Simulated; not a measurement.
**What a change does: geometry relaxation on Al3GaN4**

System: Al3GaN4 (8 atoms in the cell).
Method of run A: DFT PBE, scalar-relativistic, plane waves, PAW, no spin polarisation.

The structure derives from an entry of the Crystallography Open Database. Text and figures count atoms from 1; the logs count them from 0 in places.

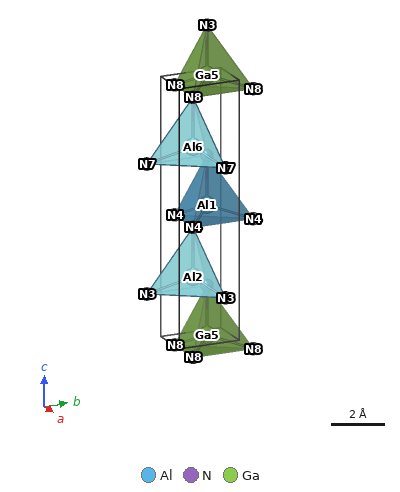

Figure 1. The input geometry (polyhedral view of the cell of the calculation, seen slightly off an axis; polyhedra are completed across the faces of the cell; atoms are numbered from 1 in the order of the input).

**Input file, run A**
```yaml
crystal:
  lattice:
    - [3.1566182289, 0.0, 0.0]
    - [-1.5783091145, 2.7337115763, 0.0]
    - [0.0, 0.0, 10.120535218]
  atoms:
    - { symbol: Al, position: [0.3333333333, 0.6666666667, 0.4996146025] }
    - { symbol: Al, position: [0.6666666667, 0.3333333333, 0.2496146025] }
    - { symbol: "N", position: [0.3333333333, 0.6666666667, 0.1903853975] }
    - { symbol: "N", position: [0.6666666667, 0.3333333333, 0.4403853975] }
    - { symbol: Ga, position: [0.3333333333, 0.6666666667, 0.9996146025] }
    - { symbol: Al, position: [0.6666666667, 0.3333333333, 0.7496146025] }
    - { symbol: "N", position: [0.3333333333, 0.6666666667, 0.6903853975] }
    - { symbol: "N", position: [0.6666666667, 0.3333333333, 0.9403853975] }
basis:
  ecutwfc: 420
kpoints:
  mp_grid: { grid: [12, 12, 4] }
hamiltonian:
  xc: pbe
scf:
  occupations: { method: gaussian, width: 0.02 }
output:
  forces: true
  stress: true
  eigenvalues: true
  populations: true
  write_density: true
  write_potential: true
  elf: true
  volumetric_format: npy
relax:
  adjacent_minimum: "off"
  f_tol: 0.01
  max_steps: 45
  cell: { stress_tol: 0.05 }
```

Launched with:
```bash
dft run input.yaml --threads 2 --pin off --max-ram 5120MiB --backend cpu --events-out ev --progress --plain --runs-dir out
```

Hardware: 2 threads of Intel Xeon @ 2.50GHz (Skylake/Cascade Lake), 32 GiB of memory available, shared host.

**Output, shortened to warnings, some set-up lines, iterations and results (run A)**
```
Basis set: ecut = 420 eV, 1701 PW (Γ), exchange–correlation on 48×48×144 points (8 copies of the dense FFT grid, shifted against one another)
Symmetry: 6 space group operations
k-points: 69 of 576 (time reversal used)
Initial density: superposition of atomic densities (neutral atoms: chi_scale 0, normalization atom), corrected by the library's trained network
[...]
SCF iter   1: F=—  HF=-6940.562288 eV  |F-HF|=—  |Δ(HF+E_count)|=         —  Δρ=1.38e-3  dr2=4.82e-3  ethr=1.77e-3  ⟨swp⟩=6.7  Hψ=9778  notcnv=0  defer=2
SCF iter   2: F=—  HF=-6940.561869 eV  |F-HF|=—  |Δ(HF+E_count)|=   4.20e-4  Δρ=8.10e-4  dr2=9.62e-4  ethr=1.15e-5  ⟨swp⟩=2.1  Hψ=4190  notcnv=0  defer=227
SCF iter   3: F=—  HF=-6940.561791 eV  |F-HF|=—  |Δ(HF+E_count)|=   7.74e-5  Δρ=3.29e-4  dr2=2.21e-4  ethr=2.29e-6  ⟨swp⟩=2.5  Hψ=3211  notcnv=0  defer=227
SCF iter   4: F=—  HF=-6940.561753 eV  |F-HF|=—  |Δ(HF+E_count)|=   3.86e-5  Δρ=1.06e-4  dr2=9.47e-6  ethr=5.26e-7  ⟨swp⟩=2.6  Hψ=2956  notcnv=0  defer=227
SCF iter   5: F=—  HF=-6940.561365 eV  |F-HF|=—  |Δ(HF+E_count)|=   3.88e-4  Δρ=4.72e-5  dr2=1.73e-6  ethr=2.25e-8  ⟨swp⟩=2.0  Hψ=3186  notcnv=0  defer=227
[... 31 lines ...]
SCF iter   4: F=—  HF=-6940.629976 eV  |F-HF|=—  |Δ(HF+E_count)|=   7.24e-7  Δρ=3.52e-7  dr2=1.34e-10  ethr=1.65e-11  ⟨swp⟩=2.0  Hψ=3312  notcnv=0
SCF iter   5: F=-6940.629976 eV  HF=-6940.629976 eV  |F-HF|=1.82e-12  |Δ(HF+E_count)|=  6.37e-12  Δρ=1.47e-7  dr2=2.69e-11  ethr=1.00e-12  ⟨swp⟩=2.2  Hψ=2984  notcnv=0
SCF iter   6: F=-6940.629976 eV  HF=-6940.629976 eV  |F-HF|=1.64e-11  |Δ(HF+E_count)|=  2.46e-11  Δρ=9.33e-8  dr2=6.70e-12  ethr=1.00e-12  ⟨swp⟩=4.0  Hψ=8733  notcnv=0
SCF 5 converged in 6 iterations: F = -6940.629976 eV  dr2 = 6.70e-12
relax step   5: F+E_penalty+E_count = -6940.62997645 eV  Δ(F+E_penalty+E_count) = -2.263e-4 eV  max|allowed force component| = 3.494e-3 eV/Å  Δτ_max = 0.0000 Å  P = +0.003 …
basis re-selected at this cell: Δ(F+E_penalty+E_count) = -2.263e-4 eV, ΔP = +0.004 GPa vs the last step (what re-selecting the basis moved, of the pressure what is left beyond the Pulay correction that the steps carried, after the strain that the cell walked since its last selection, with what the …
SCF converged after 6 iterations
Free energy (F): -6940.629976 eV
Harris-Foulkes:  -6940.629976 eV  (|F-HF|=1.64e-11)
Internal energy: -6940.629976 eV  (E = F + TS)
E sigma→0 (E₀):  -6940.629976 eV
Fermi energy:    9.302137 eV
--- Per-component energies (eV) ---
  E_band       = 18.763834
  E_kinetic    = 721.864530
  E_local      = -3817.303856  (includes V_loc(G=0)·N_el)
  E_nonlocal   = 639.996237
  E_hartree    = 1718.843429
  E_xc         = -433.287986
  E_vxc        = -456.717928  (∫ρ·V_xc dr)
  E_paw        = -3905.368283  (= ΣΔE_a)
  E_vpaw       = -506.762517  (= ΣTr[D̂ρ^β])
  E_aug_tail   = 0.000341  (compensation charges beyond the density's cutoff)
  E_ewald      = -1865.374387
  E_smearing   = -0.000000  (= −TS)
  E_closure    = 0.000000  (closes the sum)
  Σ components = -6940.629976   (vs F -6940.629976, Δ=0.00e0)
--- Forces (eV/Å), atoms counted from 1 ---
  atom   1  Al    -0.00000000     0.00000000     0.00349308
  atom   2  Al     0.00000000    -0.00000000     0.00100251
  atom   3  N     -0.00000000     0.00000000     0.00082514
  atom   4  N     -0.00000000     0.00000000    -0.00251003
  atom   5  Ga    -0.00000000     0.00000000    -0.00036488
  atom   6  Al     0.00000000    -0.00000000     0.00035421
  atom   7  N      0.00000000    -0.00000000    -0.00342937
  atom   8  N      0.00000000    -0.00000000     0.00061874
  max |Σ_I F_I| component: 1.06e-5 eV/Å
--- Stress (GPa, compression-positive) ---
       -0.013204       0.000000      -0.000000
        0.000000      -0.013204      -0.000000
       -0.000000      -0.000000       0.034001
  P = ⅓ Tr σ = 0.0025 GPa (0.025 kbar)
--- Relaxed structure (4 steps of the walk, 4 accepted, 1 SCFs on fresh bases) ---
  F+E_penalty+E_count = -6940.62997645 eV   max|allowed force component| = 3.494e-3 eV/Å   (the final SCF, on the basis selected at the relaxed cell)
  cell:  # Å, volume = 87.3931 Å³
    - [3.151385422784635, 2.8819690205019606e-11, 2.3841404292755483e-19]
    - [-1.575692711417276, 2.7291798332330477, -2.3841404293006244e-19]
[...]
```

For run B the input was changed thus:
```diff
-  xc: pbe
+  xc: r2scan
+  convergence: { dr2_threshold: 1.0e-09 }
-  populations: true
-  write_density: true
-  write_potential: true
-  elf: true
-  volumetric_format: npy
```

Predict how the results change.

The total energies belong to different methods, so their difference says nothing on which is more stable or more accurate. The gap on the mesh goes from 3.17 to 3.90 eV. The volume per atom goes from 10.92 to 10.65 Å³. The functional changes from PBE to r2SCAN. The SCF takes 47 iterations over all geometry steps against 31. On the same kind of shared host run B took about 2.2 times as long.

**Output, shortened to warnings, some set-up lines, iterations and results (run B)**
```
Warning: basis.ecutwfc = 420 eV is below the records' recommended 500 eV, and the density's cutoff is lower with it unless basis.ecutrho_ratio is high enough to keep the records' density cutoff: compare with a run at a higher cutoff
Warning: relax.cell: scf.convergence.dr2_threshold = 1e-9 eV is looser than the 8e-10 eV advised for a relaxation that steers and ends on the stress (1e-10 eV for each atom of the cell: 8). What an SCF threshold leaves in a stress goes as its square root, and in the free energy as the threshold itself, and one threshold admits the most on a small cell: of the crystals measured, under no hybrid …
Basis set: ecut = 420 eV, 1701 PW (Γ), exchange–correlation on 96×96×288 points (64 copies of the dense FFT grid, shifted against one another)
Symmetry: 6 space group operations
k-points: 69 of 576 (time reversal used)
Initial density: superposition of atomic densities (neutral atoms: chi_scale 0, normalization atom), corrected by the library's trained network
[...]
SCF iter   1: F=—  HF=-6961.452873 eV  |F-HF|=—  |Δ(HF+E_count)|=         —  Δρ=8.39e-3  dr2=4.86e-2  dr2_τ=5.24e-1  ethr=1.77e-3  ⟨swp⟩=6.8  Hψ=10131  notcnv=0  defer=5
SCF iter   2: F=—  HF=-6961.687202 eV  |F-HF|=—  |Δ(HF+E_count)|=   2.34e-1  Δρ=5.14e-3  dr2=1.89e-2  dr2_τ=3.89e-4  ethr=1.16e-4  ⟨swp⟩=3.0  Hψ=4612  notcnv=0  defer=247
SCF iter   3: F=—  HF=-6961.684731 eV  |F-HF|=—  |Δ(HF+E_count)|=   2.47e-3  Δρ=2.62e-3  dr2=2.91e-3  dr2_τ=3.06e-4  ethr=4.50e-5  ⟨swp⟩=2.0  Hψ=3232  notcnv=0  defer=247
SCF iter   4: F=—  HF=-6961.684106 eV  |F-HF|=—  |Δ(HF+E_count)|=   6.24e-4  Δρ=3.78e-4  dr2=1.00e-4  dr2_τ=3.90e-5  ethr=6.94e-6  ⟨swp⟩=2.0  Hψ=3326  notcnv=0  defer=247
SCF iter   5: F=—  HF=-6961.684121 eV  |F-HF|=—  |Δ(HF+E_count)|=   1.47e-5  Δρ=1.36e-4  dr2=1.22e-5  dr2_τ=1.13e-6  ethr=2.39e-7  ⟨swp⟩=2.7  Hψ=3240  notcnv=0  defer=247
[... 51 lines ...]
SCF iter   1: F=—  HF=-6961.778351 eV  |F-HF|=—  |Δ(HF+E_count)|=         —  Δρ=2.08e-6  dr2=1.24e-9  dr2_τ=9.56e-10  ethr=3.78e-8  ⟨swp⟩=3.0  Hψ=15929  notcnv=0
SCF iter   2: F=—  HF=-6961.778350 eV  |F-HF|=—  |Δ(HF+E_count)|=   8.67e-7  Δρ=1.19e-6  dr2=5.35e-10  dr2_τ=8.52e-11  ethr=2.38e-12  ⟨swp⟩=3.7  Hψ=8232  notcnv=0
SCF iter   3: F=-6961.778350 eV  HF=-6961.778350 eV  |F-HF|=2.36e-11  |Δ(HF+E_count)|=  5.36e-10  Δρ=4.10e-7  dr2=9.02e-11  dr2_τ=1.52e-11  ethr=1.27e-12  ⟨swp⟩=1.7  Hψ=6425  …
SCF 7 converged in 3 iterations: F = -6961.778350 eV  dr2 = 9.02e-11
relax step   7: F+E_penalty+E_count = -6961.77835009 eV  Δ(F+E_penalty+E_count) = +7.924e-5 eV  max|allowed force component| = 2.493e-3 eV/Å  Δτ_max = 0.0000 Å  P = -0.002 …
basis re-selected at this cell: Δ(F+E_penalty+E_count) = +7.924e-5 eV, ΔP = -0.001 GPa vs the last step (what re-selecting the basis moved, of the pressure what is left beyond the Pulay correction that the steps carried, after the strain that the cell walked since its last selection, with what the …
SCF converged after 3 iterations
Free energy (F): -6961.778350 eV
Harris-Foulkes:  -6961.778350 eV  (|F-HF|=2.36e-11)
Internal energy: -6961.778350 eV  (E = F + TS)
E sigma→0 (E₀):  -6961.778350 eV
Fermi energy:    9.739058 eV
--- Per-component energies (eV) ---
  E_band       = 7.556928
  E_kinetic    = 729.363974
  E_local      = -3813.006568  (includes V_loc(G=0)·N_el)
  E_nonlocal   = 638.404719
  E_hartree    = 1724.518594
  E_xc         = -418.599217
  E_vxc        = -501.505943  (∫ρ·V_xc dr)
  E_paw        = -3944.093771  (= ΣΔE_a)
  E_vpaw       = -521.791893  (= ΣTr[D̂ρ^β])
  E_aug_tail   = 0.000305  (compensation charges beyond the density's cutoff)
  E_vtau       = 27.055130  (kinetic-family band-sum trace: ∫τ·v_τ [+ j·A + Jᵃ·Aᵃ] dr)
  E_ewald      = -1877.414734
  E_core_change = -0.951652  (= ΣΔE_core)
  E_smearing   = -0.000000  (= −TS)
  E_closure    = 0.000000  (closes the sum)
  Σ components = -6961.778350   (vs F -6961.778350, Δ=0.00e0)
--- Forces (eV/Å), atoms counted from 1 ---
  atom   1  Al     0.00000000     0.00000000    -0.00182647
  atom   2  Al    -0.00000000    -0.00000000    -0.00158976
  atom   3  N     -0.00000000    -0.00000000     0.00188533
  atom   4  N      0.00000000     0.00000000     0.00194441
  atom   5  Ga     0.00000000     0.00000000    -0.00139111
  atom   6  Al    -0.00000000    -0.00000000    -0.00245055
  atom   7  N     -0.00000000    -0.00000000     0.00212907
  atom   8  N      0.00000000    -0.00000000     0.00163753
  max |Σ_I F_I| component: 3.38e-4 eV/Å
--- Stress (GPa, compression-positive) ---
       -0.005941      -0.000000      -0.000000
       -0.000000      -0.005941      -0.000000
        0.000000      -0.000000       0.005738
  P = ⅓ Tr σ = -0.0020 GPa (-0.020 kbar)
--- Relaxed structure (5 steps of the walk, 5 accepted, 2 SCFs on fresh bases) ---
  F+E_penalty+E_count = -6961.77835009 eV   max|allowed force component| = 2.493e-3 eV/Å   (the final SCF, on the basis selected at the relaxed cell)
  cell:  # Å, volume = 85.1988 Å³
[...]
```

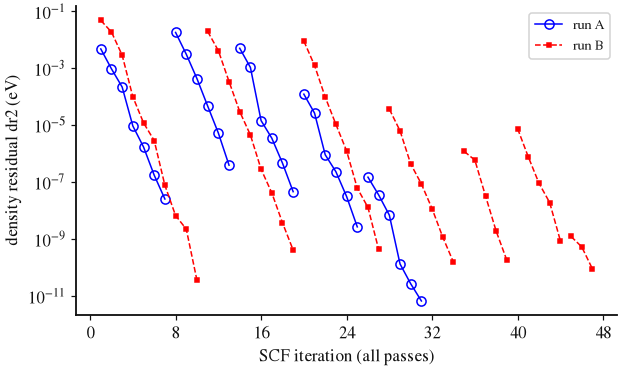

Figure 2. Convergence of the two runs: density residual dr2 against the SCF iteration. A break in a curve parts two SCF passes. Run A takes 31 iterations in all, and run B takes 47.

**The two runs side by side**

| quantity | run A | run B |
| --- | --- | --- |
| outcome | converged | converged |
| free energy per atom (eV) | −867.5787 | −870.2223 |
| gap on the mesh (eV) | 3.17 | 3.90 |
| pressure (GPa) | 0.00 | 0.00 |
| volume per atom (Å³) | 10.92 | 10.65 |
| largest force (eV/Å) | 0.003 | 0.002 |
| SCF iterations | 31 | 47 |
| irreducible k-points | 69 | 69 |
| wall time (shared host) | 37 s | 81 s |

For run B: These settings are looser than, or depart from, a standard set-up, so the numbers are not reference values for this system. Warnings: the cutoff is below the recommended one; the SCF threshold is looser than advised for the printed stress.
